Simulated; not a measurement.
# YMnO$_{3}$: what the fields show

Input

```
crystal:
  lattice:
    - [3.6180390522, 0.0, 0.0]
    - [-1.8090195261, 3.1333137311, 0.0]
    - [0.0, 0.0, 11.3566709041]
  atoms:
    - { symbol: "Y", position: [0.0, 0.0, 0.0] }
    - { symbol: "Y", position: [0.0, 0.0, 0.5] }
    - { symbol: Mn, position: [0.3333333333, 0.6666666667, 0.25], spin: 3.56 }
    - { symbol: Mn, position: [0.6666666667, 0.3333333333, 0.75], spin: 3.56 }
    - { symbol: O, position: [0.0, 0.0, 0.25] }
    - { symbol: O, position: [0.0, 0.0, 0.75] }
    - { symbol: O, position: [0.3333333333, 0.6666666667, 0.0846481188] }
    - { symbol: O, position: [0.6666666667, 0.3333333333, 0.5846481188] }
    - { symbol: O, position: [0.3333333333, 0.6666666667, 0.4153518812] }
    - { symbol: O, position: [0.6666666667, 0.3333333333, 0.9153518812] }
basis:
  ecutwfc: 500
kpoints:
  mp_grid: { grid: [12, 12, 4] }
hamiltonian:
  xc: r2scan
scf:
  occupations: { method: gaussian, width: 0.1 }
output:
  forces: true
  stress: true
  eigenvalues: true
  populations: true
  write_density: true
  write_potential: true
  elf: true
  volumetric_format: npy
magnetization:
  spin_polarized: true
relax:
  adjacent_minimum: "off"
  f_tol: 0.01
  max_steps: 30
  cell: { stress_tol: 0.1, fix: [volume] }
```

Launched as:

```sh
dft run input.yaml --threads 2 --pin off --max-ram 5120MiB --backend cpu --events-out ev --progress --plain --runs-dir out
```

Below, planes, directions and counts refer to the conventional cell (a = 3.62 Å, b = 3.62 Å, c = 11.34 Å, α = 90.00°, β = 90.00°, γ = 120.00°).

The fields are those of the run's last geometry, not of the input's.

Space group P6₃/mmc; changed on purpose from its base cell (volume × 1.03, shape and atoms relaxed); computed pressure about −5 GPa in this cell; spin-polarised.

Theory: DFT r2SCAN, scalar-relativistic, plane waves, PAW.

In a PAW calculation such maps are meaningful between the atoms, not at the nuclei.

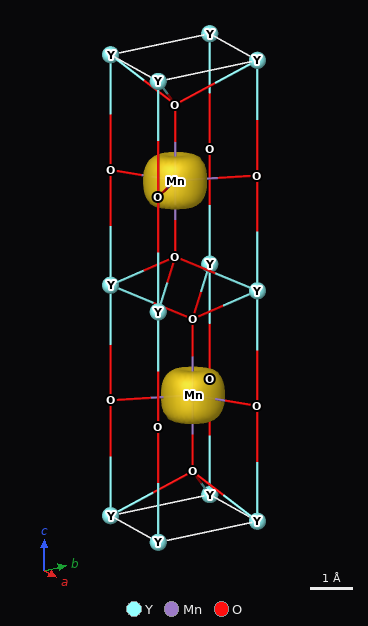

Figure 1. Isosurfaces of the spin density at +0.4 (yellow) and −0.4 e/Å³ (cyan), seen slightly off an axis. Sticks mark near contacts.

> Describe the spin distribution.

The spin density sits on Mn: +3.3 μB (×2) in one cell of 10 atoms: parallel moments (a ferromagnetic arrangement) in this solution. The cell of the calculation (10 atoms) carries 8.0 μB of net spin moment. Only one sign reaches the isovalue.

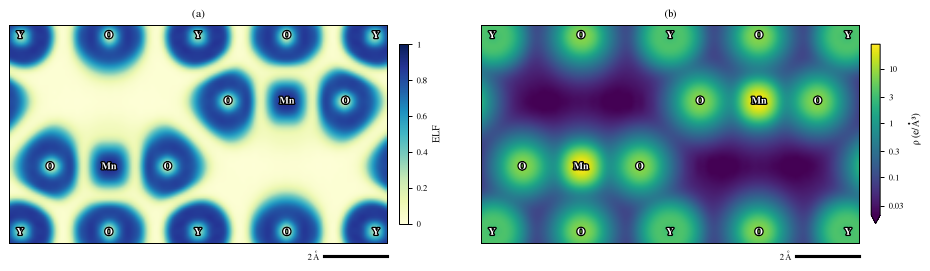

Figure 2. (a) ELF; (b) valence charge density (pseudo) on the (110) plane of the conventional cell.

> Describe what can be read from this map.

- The section cuts through Y, Mn and O sites.
- Mn–O (1.87 Å): the density is about 0.83 e/Å³ at the midpoint; the ELF peaks at about 0.85 in the valence shell of O, 0.6 Å from its nucleus, and is about 0.25 at the midpoint: no localised pair shows between them.
- Y–O (2.30 Å): the density is about 0.4 e/Å³ at the midpoint; the ELF peaks at about 0.85 in the valence shell of O, 0.6 Å from its nucleus, and drops to about 0.10 between the two atoms: no localised pair shows between them.
- Mn–O (2.09 Å): ρ at the midpoint is about 0.49 e/Å³; the ELF peaks at about 0.80 in the valence shell of O, 0.6 Å from its nucleus, and is about 0.20 at the midpoint; no localised pair shows between them.
- Between the atoms the lowest density in this plane is 0.02 e/Å³.
- The features right at Y and Mn lie inside the PAW spheres, where the map follows smoothed inner orbitals and isn't to be read closely.

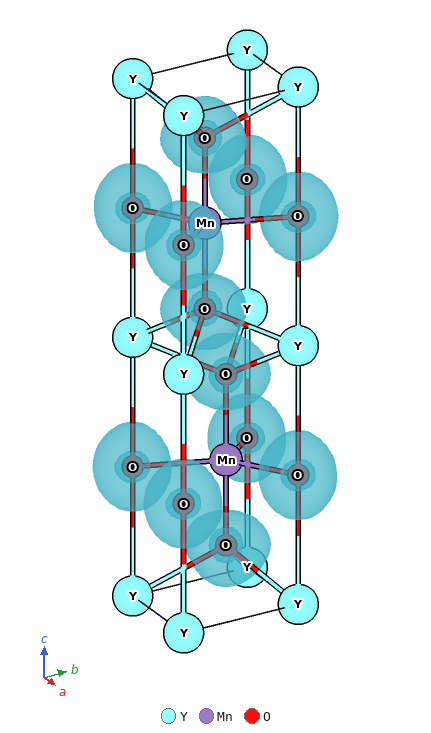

Figure 3. Isosurface of the ELF at 0.7 (cyan), seen slightly off an axis. Core shells and regions of very low density are left out. Sticks mark near contacts.

> Where are the electrons localised?

The ELF exceeds this value in six regions wrapped around O (the valence shell of each), counted in one cell of 10 atoms. Regions shared between cells count once.

> Metal or insulator at this level of theory?

It has no gap at the Fermi level in this calculation; for some compounds with open d or f shells that is a failure of the functional, or of the magnetic order tried, and not a property.
